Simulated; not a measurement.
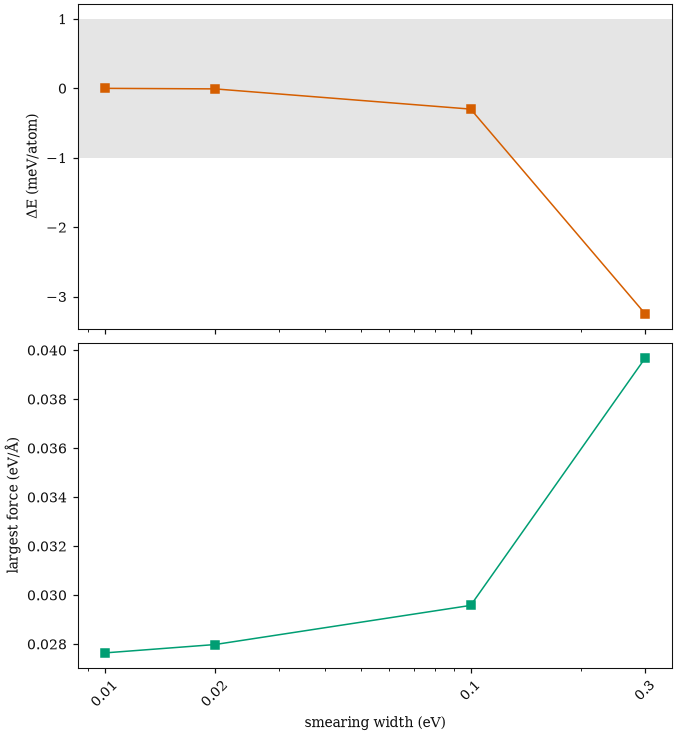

Convergence test: the smearing width is varied and all else is held.
TiO (P-62m, 6 atoms in the cell); DFT PBEsol, scalar-relativistic, plane waves, PAW; cutoff 420 eV, 12×12×12 k-mesh, Gaussian smearing.
ΔE is the free energy less its value at the smallest setting, 0.01 eV.
Dashed lines or grey bands mark the tolerance: 1 meV/atom.

Q: What is enough for the free energy to 1 meV/atom?

A: The free energy is within 1 meV/atom of the smallest setting's value from 0.1 eV down. It is off by −3.2 meV/atom at 0.3 eV. The free energy falls with the width because it holds the −TS term of the fractional occupations.

Q: How does the largest force behave (tolerance 0.005 eV/Å)?

A: The largest force is within 0.005 eV/Å of the smallest setting's value from 0.1 eV down. It is 0.040 eV/Å at 0.3 eV and 0.028 eV/Å at 0.01 eV.

Cost: 4 timed runs behind this (PBEsol single point; inputs of 6 atoms) took 32 to 41 s of wall time each, on one thread of Arm Neoverse V2 or Intel Xeon at 2.5 GHz (Skylake/Cascade Lake). The hosts were shared, and the program was a development build.
